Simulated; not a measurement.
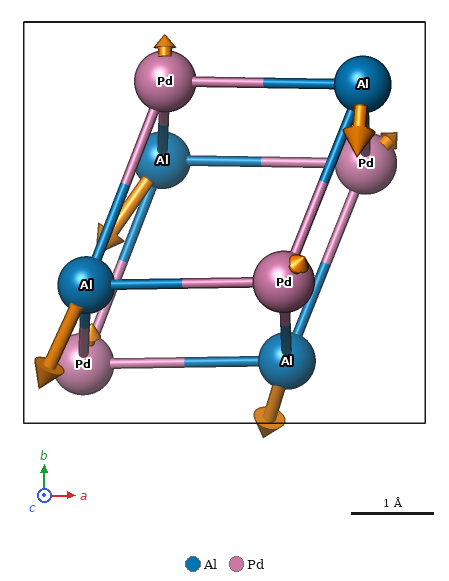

One vibrational mode of a crystal of AlPd at the zone centre. The orange arrows give the relative displacements of the atoms. The picture is a ball-and-stick view of the cell of the calculation, seen along the c axis.

These are results of DFT PBE, scalar-relativistic, plane waves, PAW, not measurements.

Input file:
```yaml
crystal:
  lattice:
    - [4.9062766599, 0.0, 0.0]
    - [0.0, 4.9062766599, 0.0]
    - [0.0, 0.0, 4.9062766599]
  atoms:
    - { symbol: Al, position: [0.8443614871, 0.8443614871, 0.8443614871] }
    - { symbol: Al, position: [0.6556385129, 0.1556385129, 0.3443614871] }
    - { symbol: Al, position: [0.3443614871, 0.6556385129, 0.1556385129] }
    - { symbol: Al, position: [0.1556385129, 0.3443614871, 0.6556385129] }
    - { symbol: Pd, position: [0.1476076622, 0.1476076622, 0.1476076622] }
    - { symbol: Pd, position: [0.3523923378, 0.8523923378, 0.6476076622] }
    - { symbol: Pd, position: [0.6476076622, 0.3523923378, 0.8523923378] }
    - { symbol: Pd, position: [0.8523923378, 0.6476076622, 0.3523923378] }
basis:
  ecutwfc: 420
kpoints:
  mp_grid: { grid: [8, 8, 8] }
hamiltonian:
  xc: pbe
scf:
  occupations: { method: fermi_dirac, width: 0.15 }
output:
  eigenvalues: true
phonons:
  method: dfpt
  eigenvectors: true
```

Launched with:
```bash
dft run input.yaml --threads 1 --pin off --max-ram 2560MiB --backend cpu --events-out ev --progress --plain --runs-dir out
```

The frequencies depend somewhat on the k-mesh and the smearing.

Q: What mode is this, and where does it lie in the spectrum?

A: This is the T mode (triply degenerate; one member of the set is drawn) at 230 cm⁻¹, optical level 5 of 9, counted from below, infrared- and Raman-active by symmetry. The kinetic energy is shared as Al 78 %, Pd 22 %. In this calculation the crystal has no gap, so free carriers would screen its infrared response.

Time and hardware: the PBE phonon run behind this took 8.4 min of wall time on one thread of Intel Xeon 6975P-C (Granite Rapids), with a peak memory of 1.9 GiB. The host was shared, and the program was a development build.
